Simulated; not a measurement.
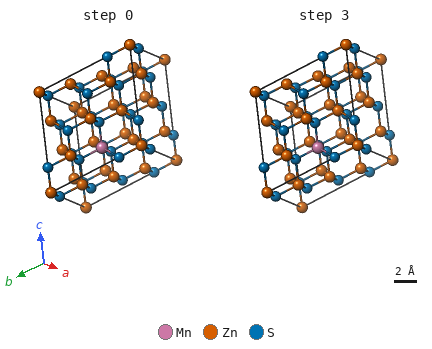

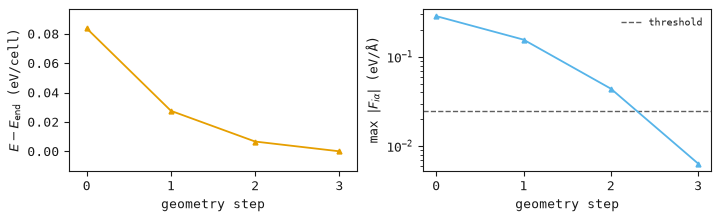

First and last geometry of a relaxation of a defect cell of composition MnZn$_{15}$S$_{16}$ (cell charge +1), with the history of the run. A ball-and-stick model of the cell of the calculation, seen from a free direction.

Case: Mn on a Zn site (a), charge +1, atoms relaxed at the host's cell.

All numbers below come from DFT PBE, scalar-relativistic, plane waves, PAW. Set-up: plane-wave cutoff 420 eV; k-point mesh 2 × 2 × 2; occupations gaussian; smearing width 0.01 eV; mesh shifted by (0.5, 0.5, 0.5); collinear spin; atoms relaxed in a fixed cell; force threshold 0.025 eV/Å; at most 45 steps.

What do the curves and the structures tell?

Answer. It converged. The energy falls by 83.7 meV per cell of the calculation in 3 geometry steps. The largest force component goes from 0.29 to 0.0064 eV/Å. The largest moves, 0.061 Å, are those of S atoms. Largest moves by element: S 0.061 Å, Zn 0.023 Å. Mn stays in place. The cell doesn't change. Some distances before and after: Mn–S 2.392 → 2.331 Å, S–Zn 2.353 → 2.391 Å, S–Zn 2.357 → 2.346 Å. The run took 2.1 min on 4 threads of Arm Neoverse V2 (shared host), peak memory 2.4 GiB.

Limits of the set-up: the cell is charged, on a uniform background, and energies carry no finite-size correction.
